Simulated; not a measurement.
CaMnO$_{3}$

The calculation's input:

```
crystal:
  lattice:
    - [3.801716, 0.0, 0.0]
    - [0.0, 3.801716, 0.0]
    - [0.0, 0.0, 3.801716]
  atoms:
    - { symbol: Ca, position: [0.5, 0.5, 0.5] }
    - { symbol: Mn, position: [0.0, 0.0, 0.0] }
    - { symbol: O, position: [0.5, 0.0, 0.0] }
    - { symbol: O, position: [0.0, 0.5, 0.0] }
    - { symbol: O, position: [0.0, 0.0, 0.5] }
basis:
  ecutwfc: 420
kpoints:
  mp_grid: { grid: [10, 10, 10] }
hamiltonian:
  xc: pbe
scf:
  occupations: { method: gaussian, width: 0.1 }
  lower_state_search: "off"
output:
  forces: true
  stress: true
  eigenvalues: true
  write_density: true
  write_potential: true
  elf: true
  volumetric_format: npy
```

Run with:

```sh
dft run input.yaml --threads 1 --pin off --max-ram 2560MiB --backend cpu --events-out ev --progress --plain --runs-dir out
```

Below, planes, directions and counts refer to the conventional cell (a = 3.80 Å, b = 3.80 Å, c = 3.80 Å, α = 90.00°, β = 90.00°, γ = 90.00°).

Space group Pm-3m; a structure from a database of computed crystals, not necessarily the ambient phase; computed pressure about −10 GPa in this cell; computed without spin polarisation.

All numbers below come from DFT PBE, scalar-relativistic, plane waves, PAW.

Core electrons are frozen (PAW), and the valence fields are smoothed inside the atomic spheres.

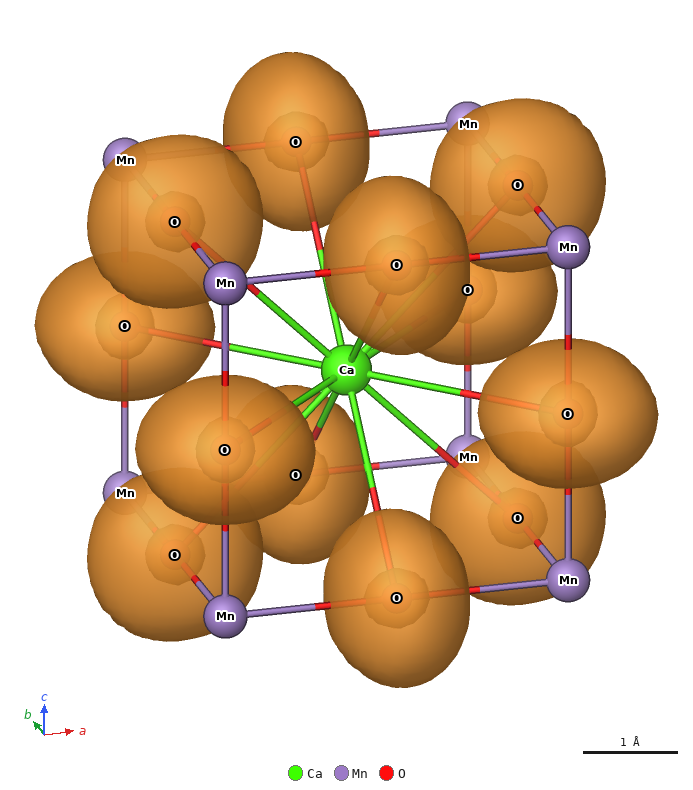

Figure 1. Isosurface of the ELF at 0.65 (orange), seen at an oblique angle. Core shells and regions of very low density are left out. Sticks mark near contacts.

Question: What do the ELF domains correspond to?

Answer: The ELF exceeds this value in three regions wrapped around O (the valence shell of each), counted in one cell of 5 atoms. Any copies at cell faces, edges or corners count once. Along the contacts the grid gives the following. Mn–O (1.90 Å): the ELF peaks at about 0.80 in the valence shell of O, 0.6 Å from its nucleus, and is about 0.20 at the midpoint: no localised pair shows between them. Ca–O (2.69 Å): the ELF is about 0.05 at the midpoint; no localised pair shows between them.

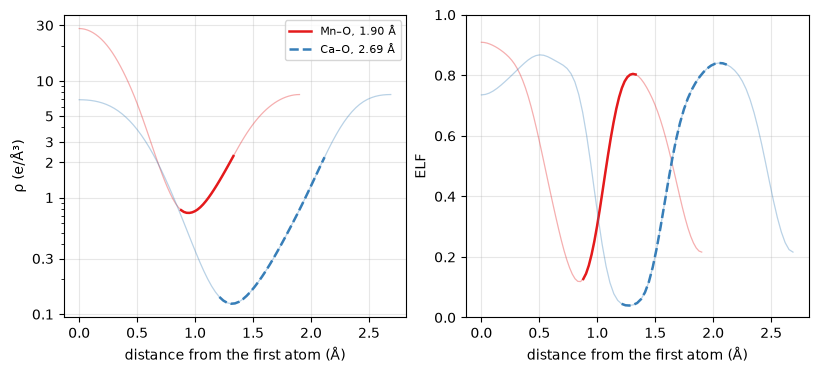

Figure 2. Valence charge density (pseudo) and electron localisation function along straight lines between neighbouring atoms. Thin, pale parts lie inside the atomic spheres.

Question: What can be read from the curves?

Answer: Mn–O (1.90 Å): ρ is about 0.74 e/Å³ halfway; the ELF peaks at about 0.80 in the valence shell of O, 0.6 Å from its nucleus, and is about 0.20 at the midpoint (no localised pair shows between them).
Ca–O (2.69 Å): ρ is about 0.12 e/Å³ halfway; the ELF is about 0.05 at the midpoint; no localised pair shows between them.

Question: Metal or insulator at this level of theory?

Answer: It has no gap at the Fermi level in this calculation; for some compounds with open d or f shells that is a failure of the functional, or of the magnetic order tried, and not a property.

Run time: the PBE single point behind this (5 atoms in its input) took 4.1 s on one thread of AMD EPYC 7B13 (Zen 3), with a peak memory of 0.43 GiB. The host was shared, and the program was a development build.
